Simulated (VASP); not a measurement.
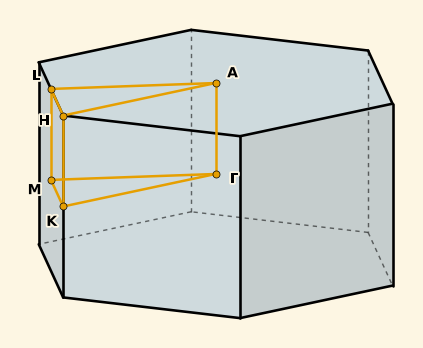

Crystal: Mo2C, a cell listed in the Materials Project, as set up for an electronic-structure calculation. The figure shows the first Brillouin zone with its special points and a band path. All values are computed from the atomic coordinates in the standard setting (tolerance 0.002 Å).

Labels and path follow the convention of Hinuma et al. (2017), as computed by seekpath.

### Which Bravais lattice has this zone?

A primitive hexagonal lattice (hP; extended symbol hP2). The zone is a hexagonal prism in its combinatorial type: 8 faces (6 with 4 edges, 2 with 6 edges), 18 edges, 12 vertices.

### In which order does the conventional band path visit the special points?

Γ–M–K–Γ–A–L–H–A | L–M | H–K

The PBE single point behind this (3 atoms in its input) took 44 s (wall time) on one MPI rank of Intel Xeon Platinum 8488C (Sapphire Rapids). The command was `mpirun -np 1 vasp_std > vasp.out`. The host was shared, so the time is rough.
